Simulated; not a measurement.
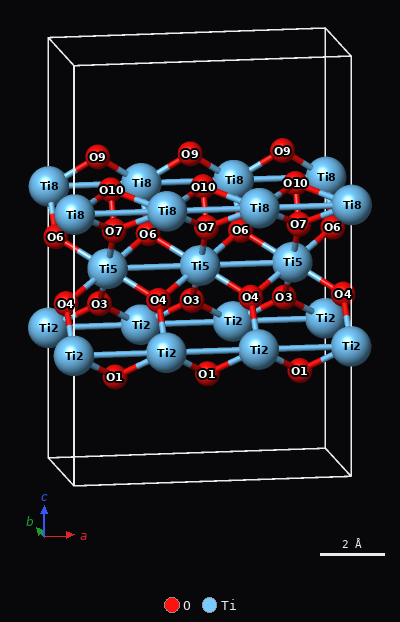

The starting structure (ball-and-stick view of the 3 × 1 repeat of the cell, with the vacuum cut short, seen slightly off an axis; atoms are numbered from 1 in the order of the input). An atom can appear more than once, as a periodic image.

**Run report: Ti₃O₇, geometry relaxation (part 1 of 3)**

The run: geometry relaxation of Ti₃O₇ (slab, 10 atoms in the cell). Method and program: DFT PBEsol, scalar-relativistic, plane waves, PAW, spin-polarised.

The structure derives from an entry of the Crystallography Open Database. The input holds or restrains some coordinates. It belongs to a series of runs on one base structure; here: O put at a hollow O-O site. Figures and captions count atoms from 1; the log counts them from 0 in places.

**The input**
```yaml
crystal:
  lattice:
    - [2.9389940238, 0.0, 0.0]
    - [0.0, 4.5912476139, 0.0]
    - [0.0, 0.0, 25.3869879129]
  atoms:
    - { symbol: O, position: [0.5, 0.1955612559, 0.3348171917] }
    - { symbol: Ti, position: [0.0, 0.0, 0.3701845285] }
    - { symbol: O, position: [0.5, 0.8044387441, 0.4055518651] }
    - { symbol: O, position: [0.0, 0.3044387441, 0.4252424054] }
    - { symbol: Ti, position: [0.5, 0.4890094167, 0.460614693] }
    - { symbol: O, position: [0.0, 0.7080597007, 0.4949937893] }
    - { symbol: O, position: [0.5, 0.2315469054, 0.5176553067] }
    - { symbol: Ti, position: [0.0, -0.0248755052, 0.5489097548] }
    - { symbol: O, position: [0.5, 0.8687908026, 0.5877350453] }
    - { symbol: O, position: [0.5, 0.3687908026, 0.5641008906], spin: 2.0 }
basis:
  ecutwfc: 420
kpoints:
  mp_grid: { grid: [9, 6, 1] }
hamiltonian:
  xc: pbesol
scf:
  occupations: { method: gaussian, width: 0.05 }
output:
  forces: true
  eigenvalues: true
  populations: true
  write_density: true
  write_potential: true
  elf: true
  volumetric_format: npy
magnetization:
  spin_polarized: true
relax:
  adjacent_minimum: "off"
  f_tol: 0.03
  max_steps: 70
  constraints: [{ sites: [0, 1, 2, 3] }]
efield:
  axis: 3
  dipole_correction: true
  ramp_width: 0.04
```

Launched with:
```bash
dft run input.yaml --threads 2 --pin off --max-ram 5120MiB --backend cpu --events-out ev --progress --plain --runs-dir out
```

**Log**
```
Engine: dft, x86_64-unknown-linux-gnu
Pseudopotentials: kind: paw
Pseudopotential: O, paw, valence charge 6, recommended cutoff 420 eV (normal), O.paw
Pseudopotential: Ti, paw, valence charge 12, recommended cutoff 420 eV (normal), Ti.paw
Functional definition: PBEsol
  exchange = pbesol_x
  correlation = pbesol_c
Crystal: 10 atoms, lattice volume = 342.563 Å³
Basis set: ecut = 420 eV, 6683 PW (Γ), exchange–correlation on 40×64×360 points (8 copies of the dense FFT grid, shifted against one another)
Bands: 50, of which v1, the nominal top of the filled ones, is band 39 counted from 1 (38 counted from 0)
Symmetry: 2 space group operations
k-points: 20 of 54 (time reversal used)
Non-local potential: O, projectors of the file, l = 0: 2, l = 1: 2, l = 2: 1
Non-local potential: Ti, projectors of the file, l = 0: 3, l = 1: 2, l = 2: 3, l = 3: 1
PAW form: soft (Blöchl's): semilocal exchange-correlation on the pseudo side does not see the compensation charge
PAW frozen core: O, regenerated for the run's functional, and the local potential with it (the file was generated under x = pbe(κ = 0.804, μ = 0.2195149727645171), c = pbe(β = 0.06672455060314922))
PAW frozen core: Ti, regenerated for the run's functional, and the local potential with it (the file was generated under x = pbe(κ = 0.804, μ = 0.2195149727645171), c = pbe(β = 0.06672455060314922))
PAW one-centre angular grid: O, 110 points (default); XC on 64 Gauss nodes
PAW one-centre angular grid: Ti, 590 points (default); XC on 64 Gauss nodes
Initial density: superposition of atomic densities (neutral atoms: chi_scale 0, normalization atom)
Starting moments: Σ|m| = 2 μB on 1 of 10 sites
Initial wavefunctions: pseudopotential atomic-orbital guess
Functional: x = pbesol(κ = 0.804, μ = 0.12345679012345678), c = pbesol(β = 0.046)
SCF iter   1: F=—  HF=-11363.248779 eV  |F-HF|=—  |Δ(HF+E_count)|=         —  Δρ=6.48e-2 (↑6.48e-2 ↓6.42e-2)  dr2=5.14e1  dr2_m=1.92e0  M=0.000 μB ∫|m|=0.777 μB  β_m=0.30  ethr=3.10e-3  p=-0.000 e·Å  D=-1.11e-6 V/Å  ΔV_dip=0.00 eV  dr2_dipole=9.00e-2  V_vac-E_F(+/−)=6.39/6.39 eV  ⟨swp⟩=8.2  Hψ=9276  notcnv=0
Mixer restart at iter 1: flushing history
efield: sawtooth ramp at fractional position 0.9413 (placed from the atoms, in the widest stretch of the axis that holds none; the zero of the levels goes with the place), width 0.0400; the density the first Hamiltonian is built on has a dipole p = -0.000 e·Å; the dipole correction subtracts the counter field D = -1.11e-6 V/Å, which shifts the + side's vacuum level by +0.00 eV against the − side's; the planar-averaged density in the ramp window peaks in size at 3.2e-6 e/Å³
preconditioner: auto → Resta (q_TF=auto, 2.132 Å⁻¹)  ε∞=2.4  [insulator: Δε(μ)=0.169 eV  Ē_g=12.343 eV  σ=0.050 eV  W_gap=0.98  n_scr=42 (ndim 8)  ℏωp=14.5 eV  f_vac=0.646  D(μ)=0.04/eV (n_scr^D=0)  ε∞_Penn≈2.4  vacuum switching on, ρ_ref=1.1e-2 e/Å³]
spin=Collinear: Resta preconditioning applied to the charge; magnetization (m = ρ↑ − ρ↓) channel mixes plain (no charge-response kernel on spin).
SCF iter   2: F=—  HF=-11353.067435 eV  |F-HF|=—  |Δ(HF+E_count)|=    1.02e1  Δρ=2.45e-2 (↑2.45e-2 ↓2.13e-2)  dr2=5.68e0  dr2_m=6.54e-1  M=0.421 μB ∫|m|=0.935 μB  β_m=0.30  ethr=3.10e-3  p=-0.073 e·Å  D=-3.85e-2 V/Å  ΔV_dip=0.98 eV  dr2_dipole=3.46e-1  V_vac-E_F(+/−)=8.21/7.23 eV  ⟨swp⟩=4.0  Hψ=5564  notcnv=0  defer=137
preconditioner: auto → LDOS  [metal: Δε(μ)=0.048 eV  Ē_g=9.664 eV  σ=0.050 eV  W_gap=0.48  n_scr=42 (ndim 8)  ℏωp=14.5 eV  f_vac=0.649  D(μ)=6.79/eV (n_scr^D=36)]
spin=Collinear: LDOS preconditioning applied to the charge; magnetization (m = ρ↑ − ρ↓) channel mixes plain (no charge-response kernel on spin).
density mixer auto → msr1: a metal under ldos (density of states about μ 1.10 of a free-electron gas's, 42 screened modes)
SCF iter   3: F=—  HF=-11352.825716 eV  |F-HF|=—  |Δ(HF+E_count)|=   2.42e-1  Δρ=1.86e-2 (↑1.86e-2 ↓1.61e-2)  dr2=1.68e0  dr2_m=5.38e-1  M=0.182 μB ∫|m|=0.776 μB  β_m=0.62  ethr=3.10e-3  p=-0.069 e·Å  D=-3.64e-2 V/Å  ΔV_dip=0.92 eV  dr2_dipole=8.39e-2  V_vac-E_F(+/−)=7.41/6.49 eV  ⟨swp⟩=3.0  Hψ=2803  notcnv=0  defer=70
SCF iter   4: F=—  HF=-11353.560104 eV  |F-HF|=—  |Δ(HF+E_count)|=   7.34e-1  Δρ=1.42e-2 (↑1.42e-2 ↓1.39e-2)  dr2=3.51e0  dr2_m=9.48e-2  M=0.019 μB ∫|m|=0.423 μB  β_m=0.49  ethr=2.15e-3  p=-0.046 e·Å  D=-2.42e-2 V/Å  ΔV_dip=0.61 eV  dr2_dipole=3.85e-2  V_vac-E_F(+/−)=6.94/6.33 eV  ⟨swp⟩=2.8  Hψ=3477  notcnv=0  defer=70
SCF iter   5: F=—  HF=-11353.234324 eV  |F-HF|=—  |Δ(HF+E_count)|=   3.26e-1  Δρ=6.24e-3 (↑6.24e-3 ↓5.45e-3)  dr2=3.20e-1  dr2_m=5.01e-2  M=0.004 μB ∫|m|=0.334 μB  β_m=0.47  ethr=2.15e-3  p=-0.123 e·Å  D=-6.48e-2 V/Å  ΔV_dip=1.65 eV  dr2_dipole=2.65e-2  V_vac-E_F(+/−)=6.79/5.14 eV  ⟨swp⟩=2.6  Hψ=3669  notcnv=0  defer=67
SCF iter   6: F=—  HF=-11353.219972 eV  |F-HF|=—  |Δ(HF+E_count)|=   1.44e-2  Δρ=2.91e-3 (↑2.68e-3 ↓2.91e-3)  dr2=2.97e-2  dr2_m=1.89e-2  M=0.001 μB ∫|m|=0.223 μB  β_m=0.56  ethr=4.10e-4  p=-0.105 e·Å  D=-5.54e-2 V/Å  ΔV_dip=1.41 eV  dr2_dipole=9.03e-4  V_vac-E_F(+/−)=6.71/5.30 eV  ⟨swp⟩=2.1  Hψ=3156  notcnv=0  defer=76
SCF iter   7: F=—  HF=-11353.231745 eV  |F-HF|=—  |Δ(HF+E_count)|=         —  Δρ=1.89e-3 (↑1.86e-3 ↓1.89e-3)  dr2=2.52e-2  dr2_m=6.20e-3  M=0.000 μB ∫|m|=0.109 μB  β_m=0.56  ethr=3.80e-5  p=-0.101 e·Å  D=-5.33e-2 V/Å  ΔV_dip=1.35 eV  dr2_dipole=4.22e-6  V_vac-E_F(+/−)=6.75/5.40 eV  ⟨swp⟩=2.3  Hψ=3544  notcnv=0  defer=76
SCF iter   8: F=—  HF=-11353.229282 eV  |F-HF|=—  |Δ(HF+E_count)|=   2.46e-3  Δρ=8.93e-4 (↑4.68e-4 ↓8.93e-4)  dr2=4.94e-3  dr2_m=6.28e-4  M=-0.000 μB ∫|m|=0.054 μB  β_m=0.55  ethr=3.23e-5  p=-0.098 e·Å  D=-5.16e-2 V/Å  ΔV_dip=1.31 eV  dr2_dipole=2.17e-4  V_vac-E_F(+/−)=6.76/5.45 eV  ⟨swp⟩=2.0  Hψ=3306  notcnv=0  defer=76
SCF iter   9: F=—  HF=-11353.229147 eV  |F-HF|=—  |Δ(HF+E_count)|=   1.35e-4  Δρ=4.43e-4 (↑3.81e-4 ↓4.43e-4)  dr2=9.51e-4  dr2_m=3.45e-4  M=0.000 μB ∫|m|=0.041 μB  β_m=0.58  ethr=6.33e-6  p=-0.100 e·Å  D=-5.30e-2 V/Å  ΔV_dip=1.35 eV  dr2_dipole=1.04e-5  V_vac-E_F(+/−)=6.78/5.43 eV  ⟨swp⟩=2.0  Hψ=3012  notcnv=0  defer=76
SCF iter  10: F=—  HF=-11353.229283 eV  |F-HF|=—  |Δ(HF+E_count)|=   1.36e-4  Δρ=2.23e-4 (↑2.23e-4 ↓1.76e-4)  dr2=2.17e-4  dr2_m=8.41e-5  M=0.000 μB ∫|m|=0.022 μB  β_m=0.55  ethr=1.22e-6  p=-0.101 e·Å  D=-5.31e-2 V/Å  ΔV_dip=1.35 eV  dr2_dipole=5.73e-7  V_vac-E_F(+/−)=6.79/5.44 eV  ⟨swp⟩=2.0  Hψ=3004  notcnv=0  defer=77
SCF iter  11: F=—  HF=-11353.229325 eV  |F-HF|=—  |Δ(HF+E_count)|=   4.24e-5  Δρ=9.03e-5 (↑7.89e-5 ↓9.03e-5)  dr2=2.86e-5  dr2_m=1.74e-5  M=0.000 μB ∫|m|=0.010 μB  β_m=0.61  ethr=2.79e-7  p=-0.100 e·Å  D=-5.31e-2 V/Å  ΔV_dip=1.35 eV  dr2_dipole=1.35e-6  V_vac-E_F(+/−)=6.79/5.44 eV  ⟨swp⟩=2.1  Hψ=3096  notcnv=0  defer=76
SCF iter  12: F=—  HF=-11353.229342 eV  |F-HF|=—  |Δ(HF+E_count)|=   1.67e-5  Δρ=4.67e-5 (↑4.67e-5 ↓4.11e-5)  dr2=1.61e-5  dr2_m=2.75e-6  M=-0.000 μB ∫|m|=0.003 μB  β_m=0.57  ethr=3.67e-8  p=-0.100 e·Å  D=-5.30e-2 V/Å  ΔV_dip=1.34 eV  dr2_dipole=1.09e-7  V_vac-E_F(+/−)=6.79/5.44 eV  ⟨swp⟩=2.7  Hψ=3897  notcnv=0  defer=76
SCF iter  13: F=—  HF=-11353.229339 eV  |F-HF|=—  |Δ(HF+E_count)|=   2.29e-6  Δρ=1.91e-5 (↑1.91e-5 ↓1.68e-5)  dr2=2.05e-6  dr2_m=5.49e-7  M=-0.000 μB ∫|m|=0.001 μB  β_m=0.58  ethr=2.06e-8  p=-0.100 e·Å  D=-5.30e-2 V/Å  ΔV_dip=1.34 eV  dr2_dipole=3.19e-8  V_vac-E_F(+/−)=6.79/5.44 eV  ⟨swp⟩=2.0  Hψ=3030  notcnv=0  defer=76
SCF iter  14: F=—  HF=-11353.229342 eV  |F-HF|=—  |Δ(HF+E_count)|=   2.73e-6  Δρ=7.76e-6 (↑7.76e-6 ↓7.61e-6)  dr2=4.09e-7  dr2_m=7.92e-8  M=-0.000 μB ∫|m|=0.000 μB  β_m=0.56  ethr=2.63e-9  p=-0.100 e·Å  D=-5.30e-2 V/Å  ΔV_dip=1.34 eV  dr2_dipole=1.77e-10  V_vac-E_F(+/−)=6.79/5.44 eV  ⟨swp⟩=2.1  Hψ=3053  notcnv=0  defer=76
SCF iter  15: F=—  HF=-11353.229343 eV  |F-HF|=—  |Δ(HF+E_count)|=   8.96e-7  Δρ=4.84e-6 (↑4.56e-6 ↓4.84e-6)  dr2=2.19e-7  dr2_m=2.18e-8  M=-0.000 μB ∫|m|=0.000 μB  β_m=0.52  ethr=5.25e-10  p=-0.100 e·Å  D=-5.30e-2 V/Å  ΔV_dip=1.34 eV  dr2_dipole=4.17e-9  V_vac-E_F(+/−)=6.79/5.44 eV  ⟨swp⟩=19.0  Hψ=17404  notcnv=0
SCF iter  16: F=-11353.229344 eV  HF=-11353.229343 eV  |F-HF|=1.60e-7  |Δ(HF+E_count)|=   3.63e-7  Δρ=3.15e-6 (↑3.15e-6 ↓2.62e-6)  dr2=1.20e-7  dr2_m=6.87e-9  M=-0.000 μB ∫|m|=0.000 μB  ethr=2.81e-10  p=-0.100 e·Å  D=-5.29e-2 V/Å  ΔV_dip=1.34 eV  dr2_dipole=3.17e-9  V_vac-E_F(+/−)=6.79/5.44 eV  ⟨swp⟩=10.2  Hψ=12893  notcnv=0
WARN: the starting moments were not kept: the SCF closed with an absolute magnetisation of 1.1e-4 μB, where they sum to 2 μB in size (1 site). That is at most 0.1 of that sum. Measured as dr2_m measures the in/out step, that magnetisation stands 1.9e-9 eV from none, at or under the dr2_threshold of 2.3e-5 eV: it is no larger than a step whose dr2_m would equal this threshold. The system may hold no moment; this SCF shows only that its start led to no more than that. To try another start: raise the starting moments (crystal.atoms[].spin, magnetization.per_species, magnetization.initial_magnetization, or on a non-collinear deck that types none of these the spinor_matrix: blocks that start its atoms; where the total moment is fixed, keep their sum and leave initial_magnetization as it is; typed ones take the place of any that the run laid by itself, positive ones on a crystal's lanthanoids without a Hubbard term where scf.initial_density.shell_occupations: [] is typed) or, if the notice of its spin-set hold's release reads "site moments contracting" or "site moments show no strong build", lengthen the hold (scf.mixing.spin_hold: { on: { confirm: 4 } }). Each may lead to a state that holds a moment. A second SCF, from the converged charge density, with the starting moments and any scf.initial_density.shell_occupations laid on it anew, would have followed, and was not run: the deck does not ask for one (magnetization.retry_lost_moments is false, the default). To let it run, set magnetization.retry_lost_moments: true and run the deck again, where that key's refused combinations let it; where memory then withholds it, that run's warning says so.
SCF 1 converged in 16 iterations: F = -11353.229344 eV  dr2 = 1.20e-7
  greatest PAW one-centre occupation: 0.999 electrons in one spin orbital (limit 2), on the Ti atom at site 4 (counted from 0), in its partial waves of l = 0
relax step   1: F+E_penalty+E_count = -11353.22934364 eV  Δ(F+E_penalty+E_count) = +0.000e0 eV  max|allowed force component| = 4.391e0 eV/Å  Δτ_max = 0.0000 Å  (16 SCF iters, dr2 threshold 2.25e-5 eV, accepted)
Initial density: handed on by an earlier stage of this run
Starting moments: Σ|m| = 2 μB on 1 of 10 sites; this step starts from the density that it was given
Initial wavefunctions: those handed on with the density
iter 1 solved again at ethr=8.01e-4 eV; its pass at ethr=3.10e-3 eV (dr2=6.25e-1 eV) is discarded
```

Run time: the PBEsol relaxation behind this (10 atoms in its input) took 3.5 min on 2 threads of AMD EPYC 9R45 (Zen 5), with a peak memory of 0.96 GiB. The host was shared with other jobs. The program was a development build.
